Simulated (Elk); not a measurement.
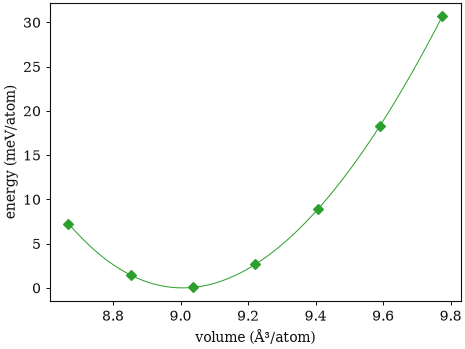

The figure shows the energy against volume for MgO, space group Fm-3m (No. 225).

Cell as given: a = 2.966 Å, b = 2.966 Å, c = 2.966 Å, α = 60.00°, β = 60.00°, γ = 60.00°; 2 atoms.

How it was computed, with Elk 11.2.3 (patched build): all-electron LAPW DFT, no spin polarisation; energies at scaled volumes of the given cell, shape and fractions fixed, counted from the fit's minimum, third-order Birch-Murnaghan fit. Level: LDA.

k mesh 11×11×11; occupations Fermi–Dirac; smearing width 0.05 eV; potentials APW+lo converged; program settings rgkmax 10.

This calculation gives: equilibrium volume 9.01 Å³/atom and bulk modulus 172 GPa.

Now Mg is replaced by Cd on all its sites, which gives CdO in the same structure. The second calculation uses k mesh 10×10×10. How do these quantities change?

The equilibrium volume rises from 9.01 to 12.44 Å³/atom (+38 %) and the bulk modulus falls from 172 to 162 GPa (−5.8 %).

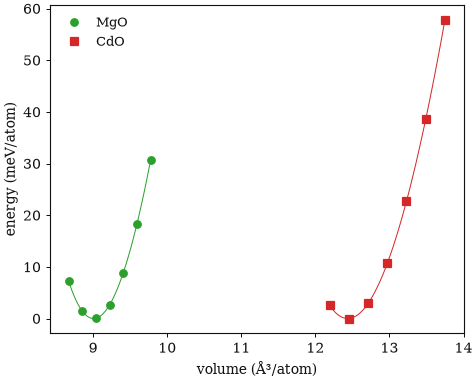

The two results together.

V0 and the bulk modulus come from third-order Birch–Murnaghan fits.

Run times: of two timed runs behind this (LDA equation of state; inputs of 2 atoms), the shorter took 5.7 min of wall time and the longer 8 min, on 2 threads of Arm Neoverse N1 or Arm Neoverse V1. Launch command: `OMP_NUM_THREADS=2 elk`. The hosts were shared, so the times are rough.
